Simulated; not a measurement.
# MoTe2: geometry relaxation (part 2 of 2)

Continued. System: MoTe2 (P6₃/mmc, 6 atoms in the cell). Method: DFT PBE+D3(BJ), scalar-relativistic, plane waves, PAW, no spin polarisation; cutoff 420 eV, 12×12×2 k-mesh, Gaussian smearing of 0.02 eV. The structure derives from an entry of the Crystallography Open Database. It belongs to a series of runs on one base structure; here: volume × 0.91, shape and atoms relaxed.

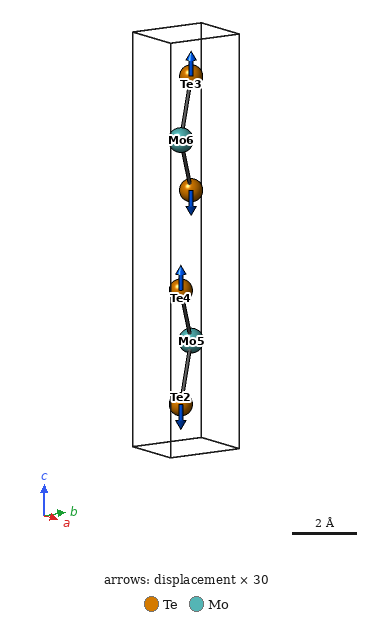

**Figure 1.** The starting structure with the displacements as blue arrows, magnified 30 times (ball-and-stick view of the cell of the calculation, seen slightly off an axis). The energy falls by 24.0 meV per cell of the calculation in 4 geometry steps. Largest force component: 0.46 eV/Å at the start, 0.00033 eV/Å at the end. The pressure goes from 8.00 to 6.22 GPa. The line search rejected the trial steps at points 1, 3 (counted from 0) and went back. The largest moves relative to the cell, 0.027 Å, are those of Te1, Te2, Te3 and Te4. Mo stays in place. The drawn cell changes at constant volume: a = b 3.404 → 3.408 Å (+0.1 %), c 13.152 → 13.126 Å (−0.2 %). Distances before and after: Te1–Mo6 2.668 → 2.686 Å. The space group stays P6_3/mmc (No. 194). A last SCF at the same geometry on a re-selected plane-wave basis shifts the energy by next to nothing (0.0 meV per cell of the calculation). (Atoms are counted from 1 in the order of the input.)

```
basis re-selected at this cell: Δ(F+E_penalty+E_count) = -1.640e-7 eV, ΔP = -0.000 GPa vs the last step (what re-selecting the basis moved, of the pressure what is left beyond the Pulay correction that the steps carried, after the strain that the cell walked since its last selection, with what the two solves' SCF thresholds leave and, on support functions, any second-order correction that the steps lacked; it is no measure of the basis error at this ecutwfc). This SCF's stress stands 8.12e-3 GPa from its target on what of the cell is left free (relax.cell.stress_tol is 1.00e-1 GPa) and its largest allowed force component is 3.30e-4 eV/Å (relax.f_tol is 1.00e-2 eV/Å): within both
SCF converged after 7 iterations
Free energy (F): -37836.416274 eV
Harris-Foulkes:  -37836.416274 eV  (|F-HF|=2.91e-11)
Internal energy: -37836.416274 eV  (E = F + TS)
E sigma→0 (E₀):  -37836.416274 eV
Fermi energy:    15.310902 eV
--- Per-component energies (eV) ---
  E_band       = -938.520540
  E_kinetic    = 1619.336770
  E_local      = -6038.947439  (includes V_loc(G=0)·N_el)
  E_nonlocal   = -952.085199
  E_hartree    = 3563.627918
  E_xc         = -870.545413
  E_vxc        = -883.474127  (∫ρ·V_xc dr)
  E_paw        = -25054.284342  (= ΣΔE_a)
  E_vpaw       = -1810.605764  (= ΣTr[D̂ρ^β])
  E_aug_tail   = -0.000619  (compensation charges beyond the density's cutoff)
  E_ewald      = -10099.862312
  E_disp       = -3.655637  (pairwise vdW)
  E_smearing   = -0.000000  (= −TS)
  E_closure    = -0.000000  (closes the sum)
  Σ components = -37836.416274   (vs F -37836.416274, Δ=0.00e0)
--- Forces (eV/Å), atoms counted from 1 ---
  atom   1  Te    -0.00000000     0.00000000     0.00032973
  atom   2  Te    -0.00000000    -0.00000000     0.00032973
  atom   3  Te     0.00000000     0.00000000    -0.00032973
  atom   4  Te    -0.00000000    -0.00000000    -0.00032973
  atom   5  Mo     0.00000000     0.00000000     0.00000000
  atom   6  Mo     0.00000000    -0.00000000     0.00000000
  max |Σ_I F_I| component: 4.63e-18 eV/Å
--- Stress (GPa, compression-positive) ---
        6.223970       0.000000       0.000000
        0.000000       6.223970       0.000000
        0.000000       0.000000       6.211794
  P = ⅓ Tr σ = 6.2199 GPa (62.199 kbar)
--- Band table (eV; the first three rows and the last of 38) ---
  k-point 0: bands = ["-45.9046", "-45.9046", "-21.9966", "-21.9966", "-21.9944", "-21.9944", "-21.9849", "-21.9849", "-21.9835", "-21.9835", "-21.9353", "-21.9353", "-21.9266", "-21.9266", "-21.9246", "-21.9246", "-21.9190", "-21.9167", "-21.9167", "-21.9158", "-21.9112", "-21.9079", "-20.1299", "-20.1298", "-19.9004", "-19.9004", "-19.9004", "-19.9004", "1.0588", "1.7746", "1.8547", "2.9401", "8.1729", "10.3383", "10.9310", "13.0871", "13.0871", "13.1227", "13.1227", "13.4051", "13.8850", "13.8850", "13.9675", "13.9675", "15.0082", "15.1356", "17.9124", "17.9124", "18.0539", "18.0539", "18.2393", "18.2393", "18.6542", "18.6542", "21.3049", "21.5409"]
  k-point 1: bands = ["-45.9046", "-45.9046", "-21.9956", "-21.9956", "-21.9956", "-21.9956", "-21.9841", "-21.9841", "-21.9841", "-21.9841", "-21.9324", "-21.9324", "-21.9324", "-21.9324", "-21.9192", "-21.9192", "-21.9192", "-21.9192", "-21.9177", "-21.9177", "-21.9092", "-21.9092", "-20.1299", "-20.1299", "-19.9004", "-19.9004", "-19.9004", "-19.9004", "1.2581", "1.2581", "2.5428", "2.5428", "8.9088", "8.9088", "12.5121", "12.5121", "13.1041", "13.1041", "13.1041", "13.1041", "13.9268", "13.9268", "13.9268", "13.9268", "15.0527", "15.0527", "17.9477", "17.9477", "17.9477", "17.9477", "18.4797", "18.4797", "18.4797", "18.4797", "21.4669", "21.4669"]
  k-point 2: bands = ["-45.9036", "-45.9036", "-21.9960", "-21.9944", "-21.9939", "-21.9923", "-21.9863", "-21.9847", "-21.9828", "-21.9814", "-21.9360", "-21.9357", "-21.9283", "-21.9272", "-21.9271", "-21.9249", "-21.9195", "-21.9171", "-21.9168", "-21.9150", "-21.9098", "-21.9068", "-20.1238", "-20.1237", "-19.9134", "-19.9134", "-19.9029", "-19.9029", "1.1706", "1.8638", "1.9641", "3.0108", "8.2962", "10.4536", "10.8987", "12.8399", "12.8987", "13.1711", "13.2217", "13.4539", "13.5273", "13.7326", "13.8334", "13.9231", "14.8572", "15.2069", "17.5194", "17.5632", "17.7637", "17.8232", "17.9044", "18.0338", "18.3883", "18.4633", "21.7560", "21.9843"]
  k-point 37: bands = ["-45.8881", "-45.8881", "-22.0042", "-22.0042", "-21.9760", "-21.9760", "-21.9673", "-21.9673", "-21.9663", "-21.9663", "-21.9531", "-21.9531", "-21.9412", "-21.9412", "-21.9291", "-21.9291", "-21.9282", "-21.9282", "-21.9054", "-21.9054", "-21.8901", "-21.8901", "-20.0529", "-20.0529", "-20.0294", "-20.0294", "-20.0054", "-20.0054", "4.2747", "4.2747", "4.3555", "4.3555", "9.5569", "9.5569", "9.6999", "9.6999", "10.5204", "10.5204", "10.5245", "10.5245", "12.2682", "12.2682", "12.5933", "12.5933", "14.4970", "14.4970", "16.0940", "16.0940", "16.2661", "16.2661", "17.4002", "17.4002", "18.6131", "18.6131", "20.0937", "20.0937"]
--- Relaxed structure (5 steps of the walk, 3 accepted, 1 SCFs on fresh bases) ---
  F+E_penalty+E_count = -37836.41627363 eV   max|allowed force component| = 3.297e-4 eV/Å   (the final SCF, on the basis selected at the relaxed cell)
  cell:  # Å, volume = 131.9963 Å³
    - [3.407662421704531, 2.1461423789160681e-35, 0.0]
    - [-1.7038312108522655, 2.9511222247177247, 0.0]
    - [0.0, 0.0, 13.125568285043471]
  atoms:
    - { symbol: Te, position: [0.33333333333333326, 0.6666666666666665, 0.6106922842094833] }
    - { symbol: Te, position: [0.6666666666666665, 0.33333333333333326, 0.1106922842094834] }
    - { symbol: Te, position: [0.33333333333333326, 0.6666666666666665, 0.8893077157905166] }
    - { symbol: Te, position: [0.6666666666666665, 0.33333333333333326, 0.38930771579051654] }
    - { symbol: Mo, position: [0.33333333333333326, 0.6666666666666665, 0.24999999999999997] }
    - { symbol: Mo, position: [0.6666666666666665, 0.33333333333333326, 0.75] }
```

Trajectory as extended XYZ (Å, eV, eV/Å), 6 frames, from step=1 to step=6:
```
6
Lattice="3.4043 0.0000 0.0000 -1.7021 2.9482 0.0000 0.0000 0.0000 13.1518" Properties=species:S:1:pos:R:3:forces:R:3 step=1 energy=-37836.39223 pressure_GPa=8.00
Te    0.0000    1.9655    8.0592    0.0000   0.0000  -0.4583
Te    1.7021    0.9827    1.4833    0.0000   0.0000  -0.4583
Te    0.0000    1.9655   11.6685    0.0000   0.0000   0.4583
Te    1.7021    0.9827    5.0926    0.0000   0.0000   0.4583
Mo    0.0000    1.9655    3.2879    0.0000   0.0000   0.0000
Mo    1.7021    0.9827    9.8638    0.0000   0.0000   0.0000
6
Lattice="3.4302 0.0000 0.0000 -1.7151 2.9706 0.0000 0.0000 0.0000 12.9536" Properties=species:S:1:pos:R:3:forces:R:3 step=2 energy=-37836.14509 pressure_GPa=1.21 accepted=F
Te    0.0000    1.9804    7.8129    0.0000   0.0000   1.4370
Te    1.7151    0.9902    1.3362    0.0000   0.0000   1.4370
Te    0.0000    1.9804   11.6174    0.0000   0.0000  -1.4370
Te    1.7151    0.9902    5.1406    0.0000   0.0000  -1.4370
Mo    0.0000    1.9804    3.2384    0.0000   0.0000   0.0000
Mo    1.7151    0.9902    9.7152    0.0000   0.0000   0.0000
6
Lattice="3.4031 0.0000 0.0000 -1.7016 2.9472 0.0000 0.0000 0.0000 13.1605" Properties=species:S:1:pos:R:3:forces:R:3 step=3 energy=-37836.41540 pressure_GPa=6.04
Te    0.0000    1.9648    8.0358    0.0000   0.0000   0.0527
Te    1.7016    0.9824    1.4556    0.0000   0.0000   0.0527
Te    0.0000    1.9648   11.7049    0.0000   0.0000  -0.0527
Te    1.7016    0.9824    5.1247    0.0000   0.0000  -0.0527
Mo    0.0000    1.9648    3.2901    0.0000   0.0000   0.0000
Mo    1.7016    0.9824    9.8704    0.0000   0.0000   0.0000
6
Lattice="3.4173 0.0000 0.0000 -1.7087 2.9595 0.0000 0.0000 0.0000 13.0516" Properties=species:S:1:pos:R:3:forces:R:3 step=4 energy=-37836.41395 pressure_GPa=6.17 accepted=F
Te    0.0000    1.9730    7.9662    0.0000   0.0000   0.0074
Te    1.7087    0.9865    1.4404    0.0000   0.0000   0.0074
Te    0.0000    1.9730   11.6112    0.0000   0.0000  -0.0074
Te    1.7087    0.9865    5.0854    0.0000   0.0000  -0.0074
Mo    0.0000    1.9730    3.2629    0.0000   0.0000   0.0000
Mo    1.7087    0.9865    9.7887    0.0000   0.0000   0.0000
6
Lattice="3.4077 0.0000 0.0000 -1.7038 2.9511 0.0000 0.0000 0.0000 13.1256" Properties=species:S:1:pos:R:3:forces:R:3 step=5 energy=-37836.41627 pressure_GPa=6.22
Te    0.0000    1.9674    8.0157    0.0000   0.0000   0.0003
Te    1.7038    0.9837    1.4529    0.0000   0.0000   0.0003
Te    0.0000    1.9674   11.6727    0.0000   0.0000  -0.0003
Te    1.7038    0.9837    5.1099    0.0000   0.0000  -0.0003
Mo    0.0000    1.9674    3.2814    0.0000   0.0000   0.0000
Mo    1.7038    0.9837    9.8442    0.0000   0.0000   0.0000
6
Lattice="3.4077 0.0000 0.0000 -1.7038 2.9511 0.0000 0.0000 0.0000 13.1256" Properties=species:S:1:pos:R:3:forces:R:3 step=6 energy=-37836.41627 pressure_GPa=6.22
Te    0.0000    1.9674    8.0157    0.0000   0.0000   0.0003
Te    1.7038    0.9837    1.4529    0.0000   0.0000   0.0003
Te    0.0000    1.9674   11.6727    0.0000   0.0000  -0.0003
Te    1.7038    0.9837    5.1099    0.0000   0.0000  -0.0003
Mo    0.0000    1.9674    3.2814    0.0000   0.0000   0.0000
Mo    1.7038    0.9837    9.8442    0.0000   0.0000   0.0000
```

This output came from the following input.

Input file:
```yaml
crystal:
  lattice:
    - [3.4042641742, 0.0, 0.0]
    - [-1.7021320871, 2.948179256, 0.0]
    - [0.0, 0.0, 13.151786105]
  atoms:
    - { symbol: Te, position: [0.3333333333, 0.6666666667, 0.6127842976] }
    - { symbol: Te, position: [0.6666666667, 0.3333333333, 0.1127842976] }
    - { symbol: Te, position: [0.3333333333, 0.6666666667, 0.8872157024] }
    - { symbol: Te, position: [0.6666666667, 0.3333333333, 0.3872157024] }
    - { symbol: Mo, position: [0.3333333333, 0.6666666667, 0.25] }
    - { symbol: Mo, position: [0.6666666667, 0.3333333333, 0.75] }
basis:
  ecutwfc: 420
kpoints:
  mp_grid: { grid: [12, 12, 2] }
hamiltonian:
  xc: pbe
  dispersion: d3bj
scf:
  occupations: { method: gaussian, width: 0.02 }
output:
  forces: true
  stress: true
  eigenvalues: true
relax:
  adjacent_minimum: "off"
  f_tol: 0.01
  max_steps: 30
  cell: { stress_tol: 0.1, fix: [volume] }
```

Launch command:
```bash
dft run input.yaml --threads 2 --pin off --max-ram 5120MiB --backend cpu --events-out ev --progress --plain --runs-dir out
```

Key numbers:

```csv
quantity,value
outcome,converged
space group (tolerance 0.01 Å),P6₃/mmc (194)
electrons treated,92
free energy,−37836.4163 eV
Fermi energy,15.311 eV
gap on the k-point mesh,0.21 eV
pressure,6.22 GPa
final volume,132.00 Å³
largest force (length of the vector) at the end,under 0.001 eV/Å
final cell,"a = 3.408 Å, b = 3.408 Å, c = 13.126 Å, α = 90.00°, β = 90.00°, γ = 120.00°"
hardware,"2 threads of Arm Neoverse V1, 24 GiB of memory available, shared host"
wall time,47 s (CPU time 93 s)
peak memory,0.55 GiB
```

Notes:

The cell is under a pressure of 6.2 GPa at this level, so it is not at its volume of zero pressure.
